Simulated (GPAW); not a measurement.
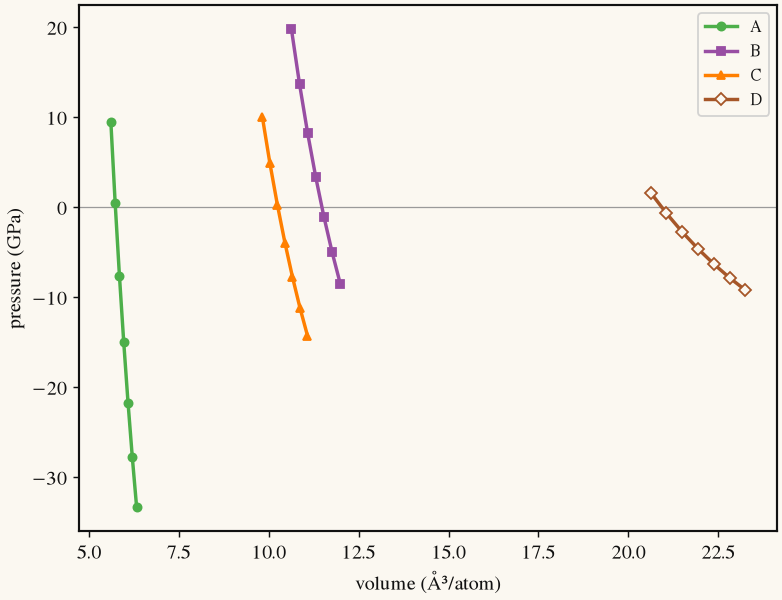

Plotted: pressure against volume, with one curve for each compound, for AlN, BN, GaN and LaN (all in space group P6_3mc (No. 186)). The labels are replaced by letters.

Computed with GPAW 26.7.0: PAW DFT in plane waves, on a grid or in atomic orbitals, no spin polarisation; energies at scaled volumes of the given cell, shape and fractions fixed, counted from the fit's minimum, third-order Birch-Murnaghan fit. Level: LDA.

- occupations: Fermi–Dirac
- smearing width: 0.05 eV
- potentials: GPAW PAW data sets (gpaw data 1.2.1)
- wave cutoff: 800 eV

Which letter stands for which compound?

A: BN; B: GaN; C: AlN; D: LaN.

Keep in mind: compensation charges of f shells cut short (LaN); the atomic fractions, and in a volume scan the shape, are frozen while scaling, which makes layered, chain and framework solids too stiff.

Cost: 4 timed runs behind this (LDA equation of state; inputs of 4 atoms) took 2.4 to 4.2 min of wall time each, on one thread of Arm Neoverse V2. The hosts were shared with other jobs, which can slow a run.
